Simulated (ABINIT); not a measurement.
**WS2: single-point calculation**

The run: single-point calculation of WS2 (R3m, 3 atoms in the cell). Method and program: Kohn-Sham DFT of a periodic cell, LDA, PseudoDojo NC SR LDA v0.4.1 standard, no spin polarisation (ABINIT 10.8.3).

The structure derives from an entry of the Crystallography Open Database.

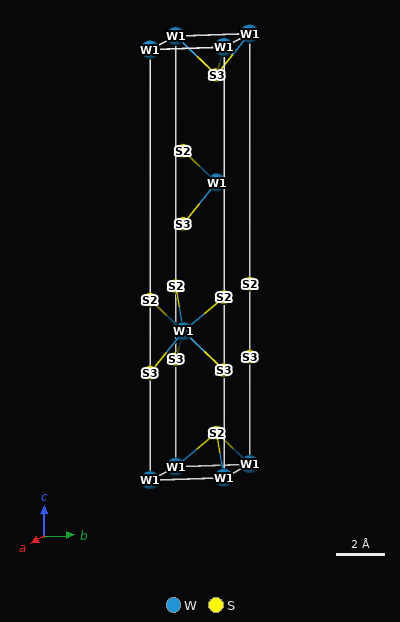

*The structure as given in the input (ball-and-stick view of the cell 3 times as large as that of the calculation, set on its symmetry axes, seen slightly off an axis; atoms are numbered from 1 in the order of the input). An atom can appear more than once, as a periodic image.*

Input file:
```
# Pseudopotentials
pp_dirpath "./"
pseudos "W.upf, S.upf"

# Structure
acell 3*1.0 Angstrom
rprim
     1.5790000000     0.9116360751     6.1633333333
    -1.5790000000     0.9116360751     6.1633333333
     0.0000000000    -1.8232721501     6.1633333333
ntypat 2
znucl 74 16
natom 3
typat 1 2 2
xred
     0.0000000000     0.0000000000     0.0000000000
     0.5810000000     0.5810000000     0.5810000000
     0.7503000000     0.7503000000     0.7503000000

# Plane-wave basis
ecut 30.0

# k points
kptopt 1
ngkpt 8 8 8
nshiftk 1
shiftk 0.0 0.0 0.0

# Exchange and correlation
ixc 7

# Bands and occupations
nband 17
occopt 3
tsmear 0.05 eV

# SCF cycle
nstep 100
tolvrs 1.0e-10

# Output
iomode 3
prtwf 0
prtden 0
prteig 0
prtebands 0
enunit 2
```

Machine: 4 threads of Intel Xeon @ 2.50GHz (Skylake/Cascade Lake), 16 GiB of memory available, shared host.

Launch command:
```bash
mpirun --bind-to none -np 4 abinit run.abi > log 2>&1
```

What the program printed:
```
.Version 10.8.3 of ABINIT
 Symmetries : space group R3 m (#160); Bravais hR (rhombohedral)
================================================================================
 Values of the parameters that define the memory need of the present run
     intxc =       0    ionmov =       0      iscf =       7    lmnmax =       8
     lnmax =       8     mgfft =      60  mpssoang =       4    mqgrid =    3001
     natom =       3  nloc_mem =       1    nspden =       1   nspinor =       1
    nsppol =       1      nsym =       6    n1xccc =    2501    ntypat =       2
    occopt =       3   xclevel =       1
       mpw =        2851          nfft =      216000          nkpt =          65
================================================================================
================================================================================

--------------------------------------------------------------------------------
------------- Echo of variables that govern the present computation ------------
--------------------------------------------------------------------------------
 -outvars: echo values of preprocessed input variables --------
            acell      1.8897261259E+00  1.8897261259E+00  1.8897261259E+00 Bohr
              amu      1.83850000E+02  3.20660000E+01
             ecut      3.00000000E+01 Hartree
           enunit           2
                       outvar_i_n : Printing only first  50 k-points.
              ixc           7
                       outvar_i_n : Printing only first  50 k-points.
         kptrlatt        8    0    0      0    8    0      0    0    8
          kptrlen      4.77420408E+01
            natom           3
            nband          17
            ngfft          60      60      60
             nkpt          65
            nstep         100
             nsym           6
           ntypat           2
                       prtocc : prtvol=0, do not print more k-points.
           occopt           3
           prtden           0
        prtebands           0
           prteig           0
            prtwf           0
            rprim      1.5790000000E+00  9.1163607510E-01  6.1633333333E+00
                      -1.5790000000E+00  9.1163607510E-01  6.1633333333E+00
                       0.0000000000E+00 -1.8232721501E+00  6.1633333333E+00
          spgroup         160
           tolvrs      1.00000000E-10
           tsmear      1.83746611E-03 Hartree
            typat      1  2  2
                       outvars : Printing only first  50 k-points.
           xangst      0.0000000000E+00  0.0000000000E+00  0.0000000000E+00
                      -5.5134224817E-17  5.8099958856E-11  1.0742690000E+01
                       2.5393573261E-16  7.5029893182E-11  1.3873047000E+01
            xcart      0.0000000000E+00  0.0000000000E+00  0.0000000000E+00
                      -1.0418858507E-16  1.0979301016E-10  2.0300741955E+01
                       4.7986898822E-16  1.4178594937E-10  2.6216259362E+01
             xred      0.0000000000E+00  0.0000000000E+00  0.0000000000E+00
                       5.8100000000E-01  5.8100000000E-01  5.8100000000E-01
                       7.5030000000E-01  7.5030000000E-01  7.5030000000E-01
            znucl       74.00000   16.00000

================================================================================

 chkinp: Checking input parameters for consistency.

================================================================================
== DATASET  1 ==================================================================

--- !DatasetInfo
iteration_state: {dtset: 1, }
dimensions: {natom: 3, nkpt: 65, mband: 17, nsppol: 1, nspinor: 1, nspden: 1, mpw: 2851, }
cutoff_energies: {ecut:  30.0, pawecutdg:  -1.0, }
electrons: {nelect:   2.60000000E+01, charge:   0.00000000E+00, occopt:   3.00000000E+00, tsmear:   1.83746611E-03, }
meta: {optdriver: 0, ionmov: 0, optcell: 0, iscf: 7, paral_kgb: 0, }
...

 Exchange-correlation functional for the present dataset will be:
  LDA: Perdew-Wang 92 LSD fit to Ceperley-Alder data - ixc=7
  J.P.Perdew and Y.Wang, PRB 45, 13244 (1992)

 Real(R)+Recip(G) space primitive vectors, cartesian coordinates (Bohr,Bohr^-1):
 R(1)=  2.9838776  1.7227425 11.6470120  G(1)=  0.1675672  0.0967450  0.0286196
 R(2)= -2.9838776  1.7227425 11.6470120  G(2)= -0.1675672  0.0967450  0.0286196
 R(3)=  0.0000000 -3.4454850 11.6470120  G(3)=  0.0000000 -0.1934899  0.0286196
 Unit cell volume ucvol=  3.5922549E+02 bohr^3
 Angles (23,13,12)=  2.84426739E+01  2.84426739E+01  2.84426739E+01 degrees

 getcut: wavevector=  0.0000  0.0000  0.0000  ngfft=  60  60  60
         ecut(hartree)=     30.000   => boxcut(ratio)=   2.00448

--- Pseudopotential description ------------------------------------------------
- pspini: atom type   1  psp file is ./W.upf
12 -1012 3 -1 1380                            pspcod,pspxc,lmax,lloc,mmax
     nproj     2     2     2     2

- pspini: atom type   2  psp file is ./S.upf
12 -1012 2 -1 1132                            pspcod,pspxc,lmax,lloc,mmax
     nproj     2     2     2     0

   7.42794390E+02                                ecore*ucvol(ha*bohr**3)
--------------------------------------------------------------------------------

================================================================================

--- !BeginCycle
iteration_state: {dtset: 1, }
solver: {iscf: 7, nstep: 100, nline: 4, wfoptalg: 0, }
tolerances: {tolvrs: 1.00E-10, }
...

     iter   Etot(hartree)      deltaE(h)  residm     vres2
 ETOT  1  -98.081530326351    -9.808E+01 9.332E-02 3.133E+02
 ETOT  2  -98.092837389371    -1.131E-02 2.131E-02 1.647E+03
 ETOT  3  -98.142236505918    -4.940E-02 1.491E-02 2.940E+00
 ETOT  4  -98.142295189001    -5.868E-05 3.728E-03 5.054E+00
 ETOT  5  -98.142371235674    -7.605E-05 9.632E-04 2.565E-02
 ETOT  6  -98.142372075892    -8.402E-07 2.135E-03 3.266E-03
 ETOT  7  -98.142372145499    -6.961E-08 2.995E-04 1.715E-04
 ETOT  8  -98.142372149803    -4.305E-09 1.068E-03 2.412E-06
 ETOT  9  -98.142372149864    -6.024E-11 3.750E-04 1.307E-07
 ETOT 10  -98.142372149869    -5.059E-12 6.003E-04 1.081E-09
 ETOT 11  -98.142372149868     1.094E-12 3.188E-04 3.766E-11

 At SCF step   11       vres2   =  3.77E-11 < tolvrs=  1.00E-10 =>converged.

 Cartesian components of stress tensor (hartree/bohr^3)
  sigma(1 1)=  1.43079612E-04  sigma(3 2)= -3.19053020E-14
  sigma(2 2)=  1.43079612E-04  sigma(3 1)=  0.00000000E+00
  sigma(3 3)=  1.27907216E-04  sigma(2 1)=  0.00000000E+00

--- !ResultsGS
iteration_state: {dtset: 1, }
comment   : Summary of ground state results
lattice_vectors:
- [  2.9838776,   1.7227425,  11.6470120, ]
- [ -2.9838776,   1.7227425,  11.6470120, ]
- [  0.0000000,  -3.4454850,  11.6470120, ]
lattice_lengths: [  12.14596,   12.14596,   12.14596, ]
lattice_angles: [ 28.443,  28.443,  28.443, ] # degrees, (23, 13, 12)
lattice_volume:   3.5922549E+02
convergence: {deltae:  1.094E-12, res2:  3.766E-11, residm:  3.188E-04, diffor: null, }
etotal    :  -9.81423721E+01
entropy   :   0.00000000E+00
fermie    :   3.60081674E-01
cartesian_stress_tensor: # hartree/bohr^3
- [  1.43079612E-04,   0.00000000E+00,   0.00000000E+00, ]
- [  0.00000000E+00,   1.43079612E-04,  -3.19053020E-14, ]
- [  0.00000000E+00,  -3.19053020E-14,   1.27907216E-04, ]
pressure_GPa:  -4.0608E+00
xred      :
- [  0.0000E+00,   0.0000E+00,   0.0000E+00,  W]
- [  5.8100E-01,   5.8100E-01,   5.8100E-01,  S]
- [  7.5030E-01,   7.5030E-01,   7.5030E-01,  S]
cartesian_forces: # hartree/bohr
- [  4.31826239E-18,   3.18700597E-18,  -1.13411378E-02, ]
- [ -2.87902503E-18,  -1.26692018E-18,   1.15256491E-02, ]
- [ -1.43923736E-18,  -1.92008579E-18,  -1.84511266E-04, ]
force_length_stats: {min:   1.84511266E-04, max:   1.15256491E-02, mean:   7.68376605E-03, }
...

 Integrated electronic density in atomic spheres:
 ------------------------------------------------
 Atom  Sphere_radius  Integrated_density
    1        2.00000         10.18510539
    2        2.00000          3.94404544
    3        2.00000          3.96790047
================================================================================

 ----iterations are completed or convergence reached----

 Mean square residual over all n,k,spin=   50.241E-08; max=  31.882E-05
 reduced coordinates (array xred) for    3 atoms
       0.000000000000      0.000000000000      0.000000000000
       0.581000000000      0.581000000000      0.581000000000
       0.750300000000      0.750300000000      0.750300000000
 rms dE/dt=  1.0874E-01; max dE/dt=  1.3209E-01; dE/dt below (all hartree)
    1       0.132090385008      0.132090385008      0.132090385008
    2      -0.134239356778     -0.134239356778     -0.134239356778
    3       0.002149021508      0.002149021508      0.002149021508

 cartesian coordinates (angstrom) at end:
    1      0.00000000000000     0.00000000000000     0.00000000000000
    2     -0.00000000000000     0.00000000005810    10.74268999994190
    3      0.00000000000000     0.00000000007503    13.87304699992497

 cartesian forces (hartree/bohr) at end:
    1      0.00000000000000     0.00000000000000    -0.01134113781049
    2     -0.00000000000000    -0.00000000000000     0.01152564907610
    3     -0.00000000000000    -0.00000000000000    -0.00018451126561
 frms,max,avg= 5.3902797E-03 1.1525649E-02   0.000E+00  0.000E+00 -1.423E-09 h/b

 cartesian forces (eV/Angstrom) at end:
    1      0.00000000000000     0.00000000000000    -0.58318475414475
    2     -0.00000000000000    -0.00000000000000     0.59267270490149
    3     -0.00000000000000    -0.00000000000000    -0.00948795075674
 frms,max,avg= 2.7717933E-01 5.9267270E-01   0.000E+00  0.000E+00 -7.320E-08 e/A
 length scales=  1.889726125908  1.889726125908  1.889726125908 bohr
              =  1.000000000000  1.000000000000  1.000000000000 angstroms
 Fermi (or HOMO) energy (hartree) =   0.36008   Average Vxc (hartree)=  -0.42174
 Eigenvalues (hartree) for nkpt=  65  k points:
 kpt#   1, nband= 17, wtk=  0.00195, kpt=  0.0000  0.0000  0.0000 (reduced coord)
  -2.40043   -1.08692   -1.07996   -1.07996   -0.23152   -0.15738    0.06022    0.21207
   0.21207    0.25807    0.25807    0.28565    0.29674    0.42200    0.42200    0.43526
   0.43526
      occupation numbers for kpt#   1
   2.00000    2.00000    2.00000    2.00000    2.00000    2.00000    2.00000    2.00000
   2.00000    2.00000    2.00000    2.00000    2.00000    0.00000    0.00000    0.00000
   0.00000
 prteigrs : prtvol=0 or 1, do not print more k-points.

 Fermi (or HOMO) energy (eV) =   9.79832   Average Vxc (eV)= -11.47610
 Eigenvalues (   eV  ) for nkpt=  65  k points:
 kpt#   1, nband= 17, wtk=  0.00195, kpt=  0.0000  0.0000  0.0000 (reduced coord)
 -65.31904  -29.57654  -29.38734  -29.38734   -6.30001   -4.28265    1.63869    5.77078
   5.77078    7.02232    7.02232    7.77298    8.07474   11.48333   11.48333   11.84413
  11.84413
 prteigrs : prtvol=0 or 1, do not print more k-points.

--- !EnergyTerms
iteration_state     : {dtset: 1, }
comment             : Components of total free energy in Hartree
kinetic             :  2.81501473293432E+01
hartree             :  2.57956198736763E+01
xc                  : -2.28521807511567E+01
Ewald energy        : -5.99631140346701E+01
psp_core            :  2.06776639684919E+00
local_psp           : -8.71105575240175E+01
non_local_psp       :  1.57699465772488E+01
internal            : -9.81423721327269E+01
'-kT*entropy'       : -1.71407649859695E-08
total_energy        : -9.81423721498676E+01
total_energy_eV     : -2.67058999566686E+03
band_energy         : -9.17828938528448E+00
...

 Cartesian components of stress tensor (hartree/bohr^3)
  sigma(1 1)=  1.43079612E-04  sigma(3 2)= -3.19053020E-14
  sigma(2 2)=  1.43079612E-04  sigma(3 1)=  0.00000000E+00
  sigma(3 3)=  1.27907216E-04  sigma(2 1)=  0.00000000E+00

-Cartesian components of stress tensor (GPa)         [Pressure= -4.0608E+00 GPa]
- sigma(1 1)=  4.20954753E+00  sigma(3 2)= -9.38686394E-10
- sigma(2 2)=  4.20954752E+00  sigma(3 1)=  0.00000000E+00
- sigma(3 3)=  3.76316021E+00  sigma(2 1)=  0.00000000E+00

== END DATASET(S) ==============================================================
================================================================================

 -outvars: echo values of variables after computation  --------
            acell      1.8897261259E+00  1.8897261259E+00  1.8897261259E+00 Bohr
           etotal     -9.8142372150E+01
            fcart      4.3182623890E-18  3.1870059679E-18 -1.1341137810E-02
                      -2.8790250291E-18 -1.2669201811E-18  1.1525649076E-02
                      -1.4392373599E-18 -1.9200857867E-18 -1.8451126561E-04
            rprim      1.5790000000E+00  9.1163607510E-01  6.1633333333E+00
                      -1.5790000000E+00  9.1163607510E-01  6.1633333333E+00
                       0.0000000000E+00 -1.8232721501E+00  6.1633333333E+00
           strten      1.4307961233E-04  1.4307961212E-04  1.2790721570E-04
                      -3.1905302022E-14  0.0000000000E+00  0.0000000000E+00
           xangst      0.0000000000E+00  0.0000000000E+00  0.0000000000E+00
                      -5.5134224817E-17  5.8099958856E-11  1.0742690000E+01
                       2.5393573261E-16  7.5029893182E-11  1.3873047000E+01
             xred      0.0000000000E+00  0.0000000000E+00  0.0000000000E+00
                       5.8100000000E-01  5.8100000000E-01  5.8100000000E-01
                       7.5030000000E-01  7.5030000000E-01  7.5030000000E-01
 Calculation completed.
```

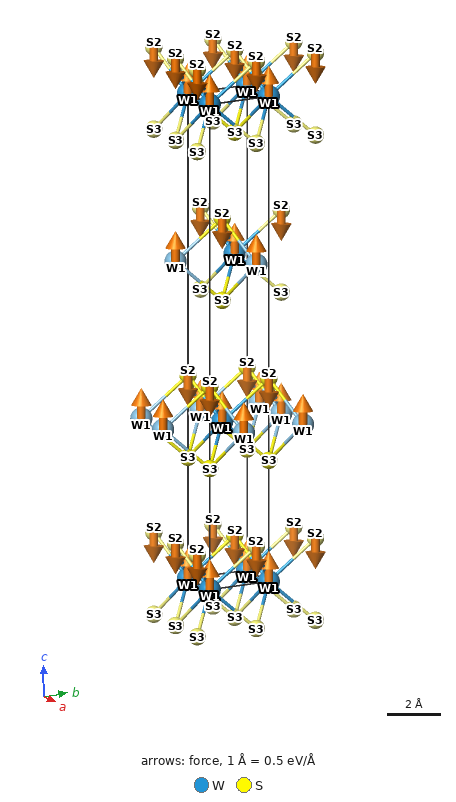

*Forces on the atoms as orange arrows (ball-and-stick view of the cell 3 times as large as that of the calculation, set on its symmetry axes, seen slightly off an axis; neighbours outside the cell are drawn fainter; atoms are numbered from 1 in the order of the input); the smallest are left out.*

The largest act on S2 (0.59 eV/Å); W1 (0.58 eV/Å). The geometry is not a stationary point of this energy.

Results in brief:

| quantity | value |
| --- | --- |
| outcome | converged |
| space group (tolerance 0.01 Å) | R3m (160) |
| electrons treated | 26 |
| free energy | −2670.5900 eV |
| Fermi energy | 9.798 eV |
| gap on the k-point mesh | 1.10 eV |
| pressure | −4.06 GPa |
| largest force (length of the vector) | 0.593 eV/Å |
| wall time | 96 s (CPU time 6.4 min) |
| peak memory | 0.48 GiB |

Spin–orbit coupling is left out, which matters for W.
